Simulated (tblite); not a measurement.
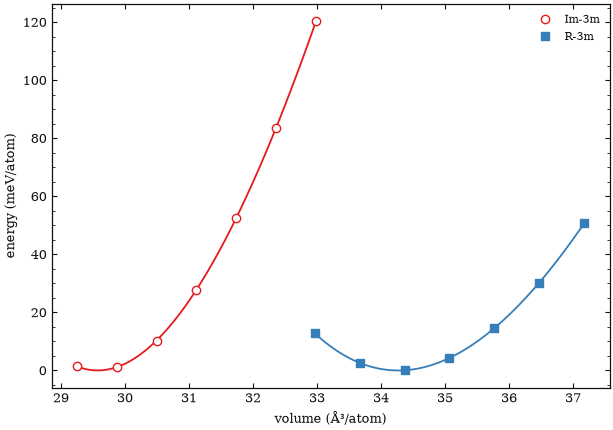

Calculation (tblite 0.8.0): tight-binding or semiempirical theory, no spin polarisation; energies at scaled volumes of the given cell, shape and fractions fixed, counted from the fit's minimum, third-order Birch-Murnaghan fit. Level: GFN1-xTB.

| setting | value |
| --- | --- |
| k mesh | 1×1×1 |
| occupations | Fermi–Dirac |
| smearing width | 0.05 eV |
| potentials | the method's own minimal valence basis |

**Figure.** Energy against volume, with one curve for each structure, for Bi. Each energy curve has its own zero, so the curves don't rank the structures.

The fitted equilibrium volumes, smallest first, are Im-3m 29.573, R-3m 34.268 Å³/atom. The fitted bulk moduli, smallest first, are R-3m 77, Im-3m 123 GPa.

Keep in mind: gamma point supercell; spin-orbit coupling left out, heavy elements.

Time and hardware: 9 timed runs behind this took 0.52 to 4 s of wall time each (median 0.6 s), on one thread of Arm Neoverse V2. The hosts were shared with other jobs, which can slow a run.
